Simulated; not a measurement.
## Mo: single-point calculation (part 1 of 2)

The run: single-point calculation of Mo (slab, 27 atoms in the cell). Method and program: DFT PBE+D3(BJ), scalar-relativistic, plane waves, PAW, no spin polarisation.

The structure derives from an entry of the Crystallography Open Database. It belongs to a series of runs on one base structure; here: the slab at its places in the relaxed adsorbed structure. Figures and captions count atoms from 1; the log counts them from 0 in places.

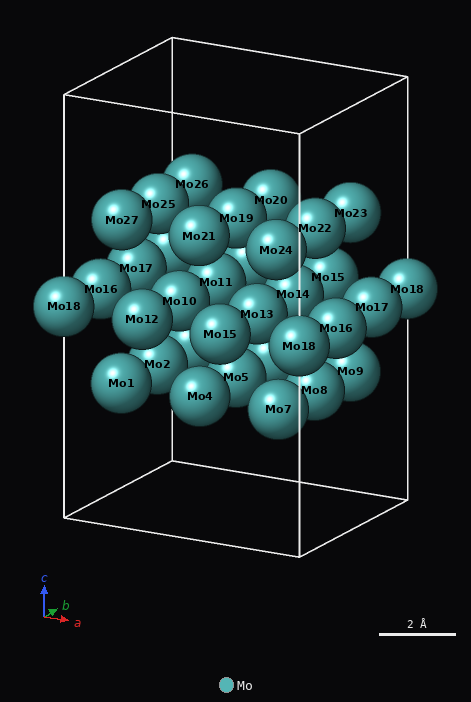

The structure (spheres-only view of the cell of the calculation, with the vacuum cut short, seen slightly off an axis; atoms are numbered from 1 in the order of the input).

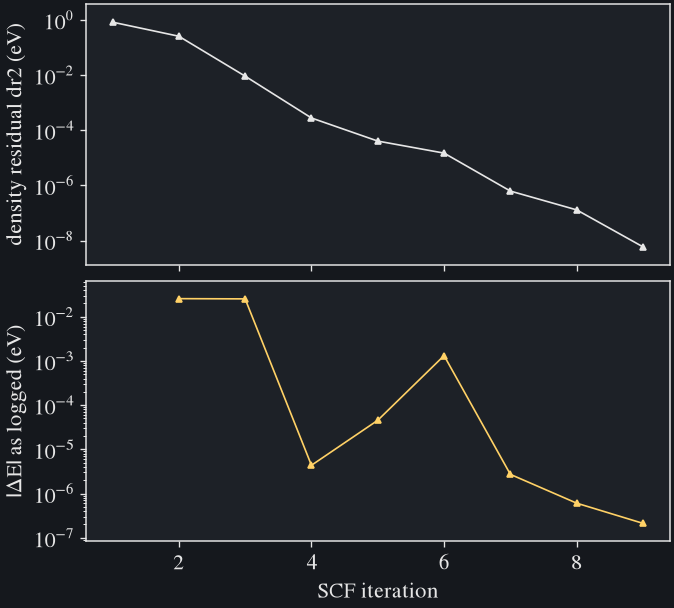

Convergence of the self-consistent field: density residual dr2 and size of the energy change against the SCF iteration. The residual falls at every step.

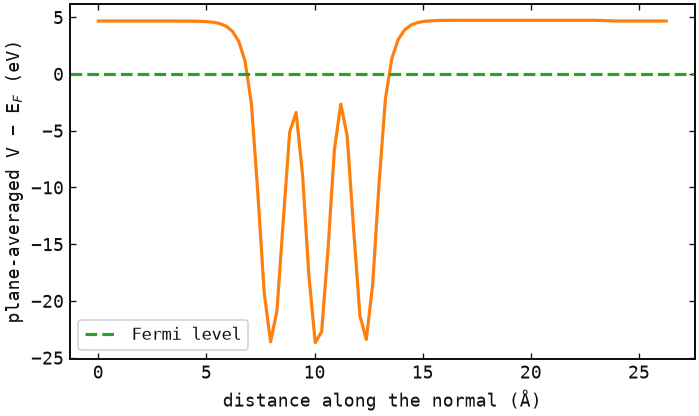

Plane average of the electrostatic potential energy of an electron across the cell, from the Fermi level. The vacuum level lies 4.72 eV above the Fermi level on the upper side and 4.65 eV on the lower.

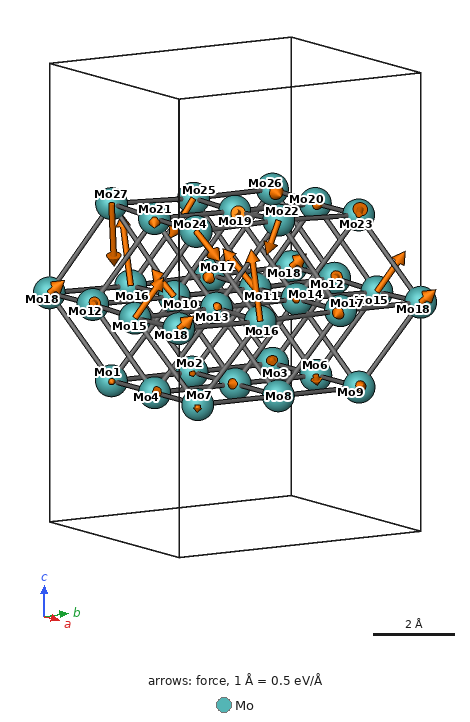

Forces on the atoms as orange arrows (ball-and-stick view of the cell of the calculation, with the vacuum cut short, seen slightly off an axis; atoms are numbered from 1 in the order of the input); the smallest are left out. The largest act on Mo16 (0.91 eV/Å); Mo27 (0.91 eV/Å); Mo11 (0.64 eV/Å); Mo15 (0.63 eV/Å), among others. The geometry is not a stationary point of this energy.

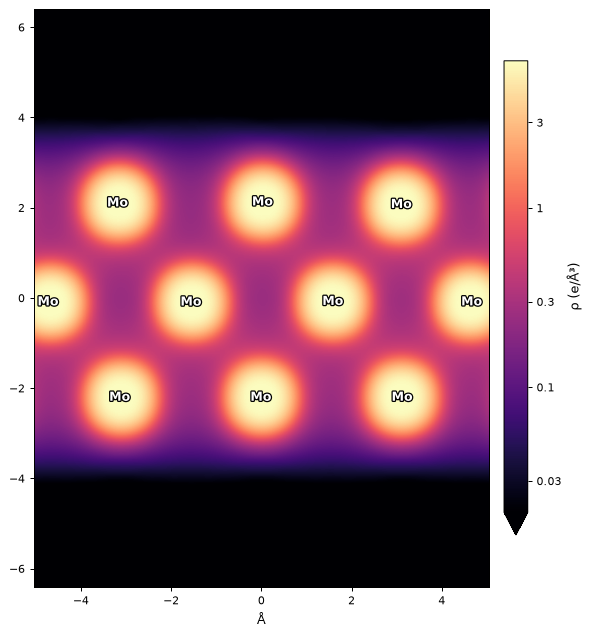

Valence pseudo-density on the (11̄0) plane of the calculation cell, a cut from vacuum to vacuum. Mo–Mo (2.62 Å): the density is about 0.47 e/Å³ at the midpoint. Mo–Mo (2.66 Å): ρ at the midpoint is about 0.43 e/Å³. Mo–Mo (2.70 Å): the density is about 0.4 e/Å³ at the midpoint. Mo–Mo (2.73 Å): ρ at the midpoint is about 0.38 e/Å³. The density dies away to nearly zero in the vacuum. The fields are those of the smooth PAW valence density.

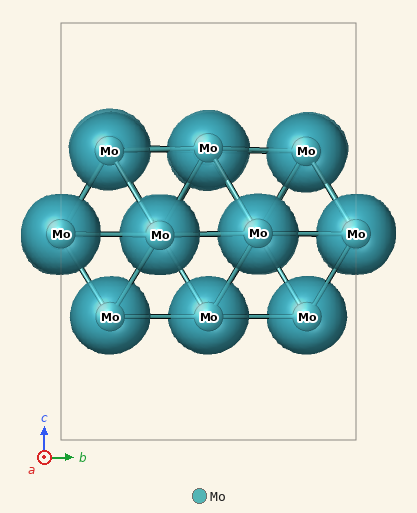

Isosurface of the valence pseudo-density at 0.6 e/Å³ (cyan), seen along the a axis. Sticks mark near contacts. At this value the density breaks into separate islands; it holds about 75 % of the electrons treated as valence (semicore included). It is pinched off along the Mo–Mo (2.62 Å), Mo–Mo (2.66 Å), Mo–Mo (2.70 Å) and Mo–Mo (2.74 Å) contacts. On the grid the lowest density along these lines, outside the cores, is 0.47 e/Å³ (Mo–Mo, 2.62 Å), 0.44 e/Å³ (Mo–Mo, 2.66 Å), 0.39 e/Å³ (Mo–Mo, 2.70 Å) and 0.37 e/Å³ (Mo–Mo, 2.74 Å).

The input and output of the run follow.

Input file:
```yaml
crystal:
  lattice:
    - [8.1325419176, 0.0, 0.0]
    - [-2.7108473059, 7.6674340509, 0.0]
    - [0.0, 0.0, 26.5531951133]
  atoms:
    - { symbol: Mo, position: [0.1666666667, 0.1666666667, 0.3012820102] }
    - { symbol: Mo, position: [0.1666666667, 0.5, 0.3012820102] }
    - { symbol: Mo, position: [0.1666666667, 0.8333333333, 0.3012820102] }
    - { symbol: Mo, position: [0.5, 0.1666666667, 0.3012820102] }
    - { symbol: Mo, position: [0.5, 0.5, 0.3012820102] }
    - { symbol: Mo, position: [0.5, 0.8333333333, 0.3012820102] }
    - { symbol: Mo, position: [0.8333333333, 0.1666666667, 0.3012820102] }
    - { symbol: Mo, position: [0.8333333333, 0.5, 0.3012820102] }
    - { symbol: Mo, position: [0.8333333333, 0.8333333333, 0.3012820102] }
    - { symbol: Mo, position: [0.3360366777, 0.3354907139, 0.3819578015] }
    - { symbol: Mo, position: [0.3358909271, 0.6703660979, 0.381258256] }
    - { symbol: Mo, position: [0.3317262163, 0.0011848054, 0.3825026048] }
    - { symbol: Mo, position: [0.6669876468, 0.3332835746, 0.3821339946] }
    - { symbol: Mo, position: [0.6681043938, 0.6656084309, 0.3826086459] }
    - { symbol: Mo, position: [0.6637333644, -0.002083452, 0.3808815895] }
    - { symbol: Mo, position: [0.0015549806, 0.3349498195, 0.3807498433] }
    - { symbol: Mo, position: [-0.000117399, 0.6678027929, 0.382637836] }
    - { symbol: Mo, position: [-0.0012064336, -0.0002712922, 0.3822686297] }
    - { symbol: Mo, position: [0.5043225869, 0.4959600142, 0.4635429184] }
    - { symbol: Mo, position: [0.4960824799, 0.8334546091, 0.4622237308] }
    - { symbol: Mo, position: [0.4966203687, 0.1680523839, 0.4644562743] }
    - { symbol: Mo, position: [0.8376631677, 0.4991421016, 0.4662561915] }
    - { symbol: Mo, position: [0.8361859835, 0.8303421001, 0.4628881436] }
    - { symbol: Mo, position: [0.8257689462, 0.1640864914, 0.4635074431] }
    - { symbol: Mo, position: [0.1696132815, 0.5045191986, 0.4643307668] }
    - { symbol: Mo, position: [0.1607726342, 0.8357029981, 0.4644236287] }
    - { symbol: Mo, position: [0.1694313948, 0.1656070513, 0.4676310196] }
basis:
  ecutwfc: 420
kpoints:
  mp_grid: { grid: [3, 3, 1] }
hamiltonian:
  xc: pbe
  dispersion: d3bj
scf:
  occupations: { method: gaussian, width: 0.1 }
output:
  forces: true
  eigenvalues: true
  write_density: true
  volumetric_format: npy
efield:
  axis: 3
  dipole_correction: true
  ramp_width: 0.04
```

Launch command:
```bash
dft run input.yaml --threads 8 --pin off --max-ram 20480MiB --backend cpu --events-out ev --progress --plain --runs-dir out
```

What the program printed:
```
Engine: dft, x86_64-unknown-linux-gnu
Pseudopotentials: kind: paw
Pseudopotential: Mo, paw, valence charge 14, recommended cutoff 420 eV (normal), Mo.paw
Functional definition: PBE
  parameter kappa = 0.804
  parameter beta = 0.06672455060314922
  exchange = pbe_x(kappa = kappa, mu = beta*pi^2/3)
  correlation = pbe_c(beta = beta)
Crystal: 27 atoms, lattice volume = 1655.744 Å³
Basis set: ecut = 420 eV, 32413 PW (Γ), exchange–correlation on 120×120×360 points (8 copies of the dense FFT grid, shifted against one another)
Bands: 227, of which v1, the nominal top of the filled ones, is band 189 counted from 1 (188 counted from 0)
Symmetry: 1 space group operations
Space group: P1 (ITA 1), of the structure as read, at distance tolerance 1.2e-4 Å
k-points: 5 of 9 (time reversal used)
Non-local potential: Mo, projectors of the file, l = 0: 3, l = 1: 2, l = 2: 2, l = 3: 1
PAW form: soft (Blöchl's): semilocal exchange-correlation on the pseudo side does not see the compensation charge
PAW one-centre angular grid: Mo, 590 points (default); XC on 64 Gauss nodes
Initial density: superposition of atomic densities (neutral atoms: chi_scale 0, normalization atom), corrected by the library's trained network
Initial wavefunctions: pseudopotential atomic-orbital guess
Functional: x = pbe(κ = 0.804, μ = 0.2195149727645171), c = pbe(β = 0.06672455060314922)
SCF iter   1: F=—  HF=-133802.658638 eV  |F-HF|=—  |Δ(HF+E_count)|=         —  Δρ=4.35e-3  dr2=8.36e-1  ethr=1.77e-3  p=-0.019 e·Å  D=-2.08e-3 V/Å  ΔV_dip=0.06 eV  dr2_dipole=3.85e-3  V_vac-E_F(+/−)=4.88/4.83 eV  ⟨swp⟩=11.4  Hψ=5771  notcnv=0
efield: sawtooth ramp at fractional position 0.8645 (placed from the atoms, in the widest stretch of the axis that holds none; the zero of the levels goes with the place), width 0.0400; the density the first Hamiltonian is built on has a dipole p = -0.019 e·Å; the dipole correction subtracts the counter field D = -2.08e-3 V/Å, which shifts the + side's vacuum level by +0.06 eV against the − side's; the planar-averaged density in the ramp window peaks in size at 4.7e-7 e/Å³
preconditioner: auto → LDOS  [metal: Δε(μ)=0.028 eV  Ē_g=3.716 eV  σ=0.100 eV  W_gap=0.16  n_scr=284 (ndim 8)  ℏωp=11.6 eV  f_vac=0.673  D(μ)=30.81/eV (n_scr^D=178)  β→1.0]
SCF iter   2: F=—  HF=-133802.632899 eV  |F-HF|=—  |Δ(HF+E_count)|=   2.57e-2  Δρ=2.40e-3  dr2=2.58e-1  ethr=2.21e-4  p=-0.029 e·Å  D=-3.20e-3 V/Å  ΔV_dip=0.08 eV  dr2_dipole=6.76e-4  V_vac-E_F(+/−)=4.71/4.63 eV  ⟨swp⟩=2.0  Hψ=1687  notcnv=0  defer=80
SCF iter   3: F=—  HF=-133802.607492 eV  |F-HF|=—  |Δ(HF+E_count)|=   2.54e-2  Δρ=3.68e-4  dr2=9.20e-3  ethr=6.82e-5  p=-0.023 e·Å  D=-2.53e-3 V/Å  ΔV_dip=0.07 eV  dr2_dipole=2.45e-5  V_vac-E_F(+/−)=4.74/4.67 eV  ⟨swp⟩=2.0  Hψ=1412  notcnv=0  defer=80
SCF iter   4: F=—  HF=-133802.607487 eV  |F-HF|=—  |Δ(HF+E_count)|=   4.35e-6  Δρ=1.08e-4  dr2=2.80e-4  ethr=2.43e-6  p=-0.024 e·Å  D=-2.62e-3 V/Å  ΔV_dip=0.07 eV  dr2_dipole=2.17e-6  V_vac-E_F(+/−)=4.72/4.65 eV  ⟨swp⟩=3.0  Hψ=1675  notcnv=0  defer=80
SCF iter   5: F=—  HF=-133802.607533 eV  |F-HF|=—  |Δ(HF+E_count)|=   4.54e-5  Δρ=4.01e-5  dr2=4.07e-5  ethr=7.40e-8  p=-0.023 e·Å  D=-2.53e-3 V/Å  ΔV_dip=0.07 eV  dr2_dipole=1.25e-8  V_vac-E_F(+/−)=4.72/4.65 eV  ⟨swp⟩=3.2  Hψ=2183  notcnv=0  defer=80
SCF iter   6: F=—  HF=-133802.608854 eV  |F-HF|=—  |Δ(HF+E_count)|=   1.32e-3  Δρ=2.15e-5  dr2=1.49e-5  ethr=1.08e-8  p=-0.023 e·Å  D=-2.54e-3 V/Å  ΔV_dip=0.07 eV  dr2_dipole=7.78e-8  V_vac-E_F(+/−)=4.72/4.65 eV  ⟨swp⟩=2.4  Hψ=1829  notcnv=0  defer=11
SCF iter   7: F=—  HF=-133802.608857 eV  |F-HF|=—  |Δ(HF+E_count)|=   2.71e-6  Δρ=5.29e-6  dr2=6.26e-7  ethr=3.95e-9  p=-0.023 e·Å  D=-2.52e-3 V/Å  ΔV_dip=0.07 eV  dr2_dipole=3.46e-9  V_vac-E_F(+/−)=4.72/4.65 eV  ⟨swp⟩=2.4  Hψ=1974  notcnv=0  defer=11
SCF iter   8: F=—  HF=-133802.608858 eV  |F-HF|=—  |Δ(HF+E_count)|=   6.04e-7  Δρ=1.93e-6  dr2=1.30e-7  ethr=2.65e-11  p=-0.023 e·Å  D=-2.52e-3 V/Å  ΔV_dip=0.07 eV  dr2_dipole=1.41e-11  V_vac-E_F(+/−)=4.72/4.65 eV  ⟨swp⟩=44.6  Hψ=6974  notcnv=0
SCF iter   9: F=-133802.608858 eV  HF=-133802.608858 eV  |F-HF|=4.48e-8  |Δ(HF+E_count)|=   2.11e-7  Δρ=5.77e-7  dr2=5.93e-9  ethr=2.65e-11  p=-0.023 e·Å  D=-2.52e-3 V/Å  ΔV_dip=0.07 eV  dr2_dipole=3.89e-12  V_vac-E_F(+/−)=4.72/4.65 eV  ⟨swp⟩=5.0  Hψ=3363  notcnv=0
SCF 1 converged in 9 iterations: F = -133802.608858 eV  dr2 = 5.93e-9
  greatest PAW one-centre occupation: 0.998 electrons in one spin orbital (limit 2), on the Mo atom at site 5 (counted from 0), in its partial waves of l = 0
SCF converged after 9 iterations
Free energy (F): -133802.608858 eV
Harris-Foulkes:  -133802.608858 eV  (|F-HF|=4.48e-8)
Internal energy: -133802.456094 eV  (E = F + TS)
E sigma→0 (E₀):  -133802.532476 eV
Entropy (-TS):   -0.152764 eV (-5.658 meV/atom)
Fermi energy:    1.949340 eV
Dipole field:    D = -0.002518 V/Å  (p = -0.023045 e·Å, saw-weighted, corrected)
Work function:   Φ+ = 4.7180 eV   Φ− = 4.6511 eV
Levels:          The Fermi level and band energies are counted from a zero that moves with the ramp; work functions are not
--- Per-component energies (eV) ---
  E_band       = -8641.037857
  E_kinetic    = 11886.107335
  E_local      = -555409.559342  (includes V_loc(G=0)·N_el)
  E_nonlocal   = 3876.877319
  E_hartree    = 270526.099074
  E_xc         = -4931.234329
  E_vxc        = -6151.737164  (∫ρ·V_xc dr)
  E_paw        = -86439.784981  (= ΣΔE_a)
  E_vpaw       = -3894.857121  (= ΣTr[D̂ρ^β])
  E_aug_tail   = 0.001195  (compensation charges beyond the density's cutoff)
  E_efield     = 0.000029  (sawtooth field / dipole correction)
  E_vefield    = -0.049121  (∫n·V_field dr)
  E_ewald      = 226701.904383
  E_disp       = -12.866776  (pairwise vdW)
  E_smearing   = -0.152764  (= −TS)
  E_closure    = -0.000000  (closes the sum)
  Σ components = -133802.608858   (vs F -133802.608858, Δ=0.00e0)
--- Forces (eV/Å), atoms counted from 1 ---
  atom   1  Mo     0.05986477    -0.00916023    -0.02609594
  atom   2  Mo    -0.01136831     0.02535079    -0.06462232
  atom   3  Mo    -0.14758253     0.04152110     0.07719175
  atom   4  Mo    -0.06543564     0.12102053     0.02723932
  atom   5  Mo     0.08079316    -0.12853275     0.01763921
  atom   6  Mo    -0.04945327     0.04096858    -0.14235790
  atom   7  Mo     0.00320051    -0.01034698    -0.10435540
  atom   8  Mo    -0.03880420     0.03737016     0.00542397
  atom   9  Mo     0.15318218    -0.00516989     0.04849383
  atom  10  Mo    -0.18583396    -0.23071266     0.34119266
  atom  11  Mo    -0.23274252    -0.34026958     0.49312368
  atom  12  Mo    -0.14166356     0.12973137     0.02856599
  atom  13  Mo     0.08483915    -0.00038592     0.06606241
  atom  14  Mo     0.05646643    -0.06033932    -0.01144044
  atom  15  Mo     0.15467143     0.32373926     0.51598048
  atom  16  Mo    -0.06688157    -0.09560284     0.90497627
  atom  17  Mo     0.13160061    -0.13675369    -0.06818986
  atom  18  Mo     0.15193814     0.14864028     0.17294770
  atom  19  Mo    -0.24558328     0.19379203    -0.08479793
  atom  20  Mo     0.15203200     0.00080407    -0.01149347
  atom  21  Mo     0.11932522    -0.05210209    -0.10945668
  atom  22  Mo    -0.03682792    -0.15007604    -0.43822111
  atom  23  Mo    -0.28189145     0.16334666     0.09982420
  atom  24  Mo     0.39155467     0.15826953    -0.34616523
  atom  25  Mo    -0.02650691    -0.31780457    -0.50203587
  atom  26  Mo     0.30556194    -0.01787955    -0.05815657
  atom  27  Mo    -0.31445570     0.17058212    -0.83130516
  max |Σ_I F_I| component: 3.24e-5 eV/Å
--- Band table (eV; the first three rows and the last of 5) ---
```

Cost: the PBE+D3(BJ) single point behind this (27 atoms in its input) took 17 s (wall time) on 8 threads of Intel Xeon Platinum 8559C (Emerald Rapids), with a peak memory of 7.3 GiB. The host was shared with other jobs. The program was a development build.
